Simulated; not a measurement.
The coordinates of a crystal:

```
Ga N
1.0
     4.73235    0.00000    0.00000
     0.00000    4.73235    0.00000
     0.00000    0.00000    4.73235
Ga N
4 4
Direct
  0.00000 0.00000 0.00000
  0.00000 0.50000 0.50000
  0.50000 0.00000 0.50000
  0.50000 0.50000 0.00000
  0.25000 0.25000 0.25000
  0.25000 0.75000 0.75000
  0.75000 0.25000 0.75000
  0.75000 0.75000 0.25000
```

Question: What crystal do these data define?

Answer: The formula is GaN. Space group: F-43m (No. 216). Lattice: face-centred cubic. Type of structure: zinc blende (sphalerite type). Atoms per cell: 8 (4 Ga, 4 N). The coordination shell of Ga holds four N in a tetrahedral arrangement at 2.05 Å. N is coordinated by four Ga in a tetrahedral arrangement at 2.05 Å. The bonds build a three-dimensional framework.

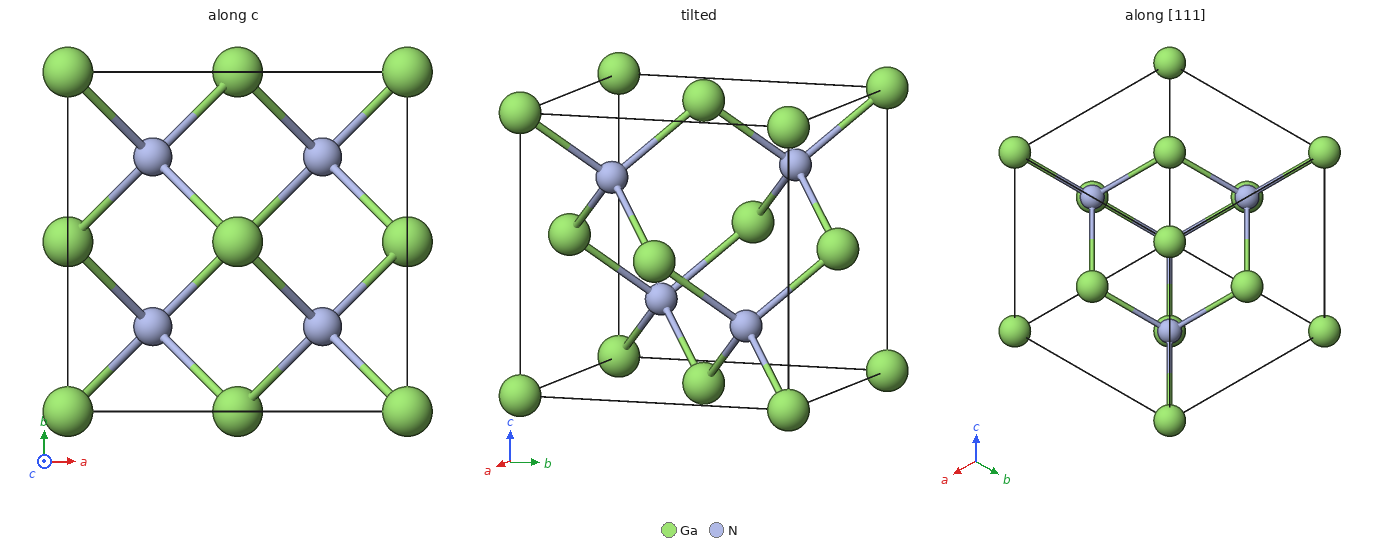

Ball-and-stick model, viewed along the c axis, slightly off an axis and along [111]. The edges of the conventional unit cell are marked.

The initial geometry was a structure listed in the Materials Project. The cell was then strained or its atoms displaced on purpose. It was run through an electronic-structure code as a DFT input.

At this level of theory the run's own cell isn't at rest (stretched, at -16 GPa), so its distances can differ from those at equilibrium, the more so the softer the solid.

Run time: the PBE single point behind this (2 atoms in its input) took 1.7 s of wall time on one thread of Arm Neoverse V1, with a peak memory of 0.28 GiB. Command: `dft run input.yaml --threads 1 --pin off --max-ram 2560MiB --backend cpu --events-out ev --progress --plain --runs-dir out`. The host was shared, so the time is rough. The program was a development build.
